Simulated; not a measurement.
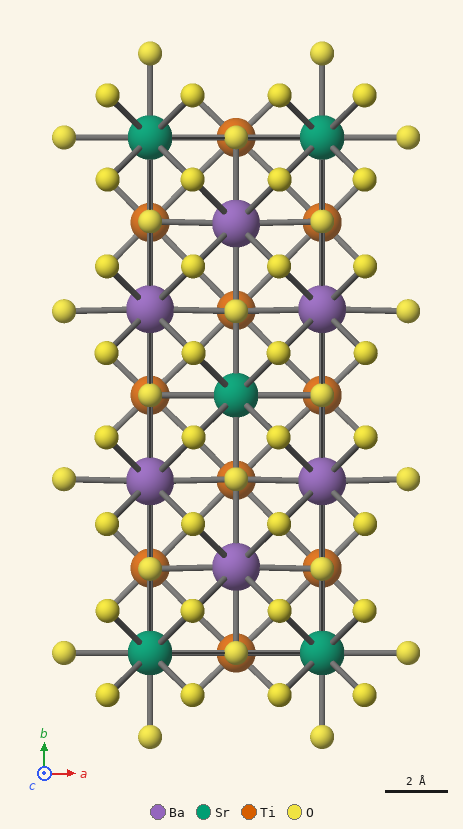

Crystal structure, ball-and-stick style, seen along the c axis. The outline marks the conventional unit cell. Some atoms of the next cells are drawn as well.

Lattice: a = 5.59 Å, b = 16.76 Å, c = 4.04 Å, α = 90.00°, β = 90.00°, γ = 90.00°.

The composition is Ba2SrTi3O9.

What lattice type does the structure have?

Base-centred orthorhombic.

Which atoms are bonded to Ba?

Twelve O in a cuboctahedral arrangement at about 2.8 to 2.9 Å.

What surrounds each Ti atom?

Six O in a distorted octahedral arrangement at about 1.8 to 2.2 Å.

Does the bonding give isolated units, chains, sheets or a framework?

The bonds build a three-dimensional framework.

The structure comes from a structure listed in the Materials Project. Earlier steps of the study may have refined or changed the cell and positions. A calculation with the program used it as input.

The run behind this (15 atoms in its input, 3 SCF iterations) needed 1.8 min of wall time on 4 threads of Intel Xeon at 2.5 GHz (Skylake/Cascade Lake), with a peak memory of 1.7 GiB. The host was shared, so the time is rough. The program was a development build.
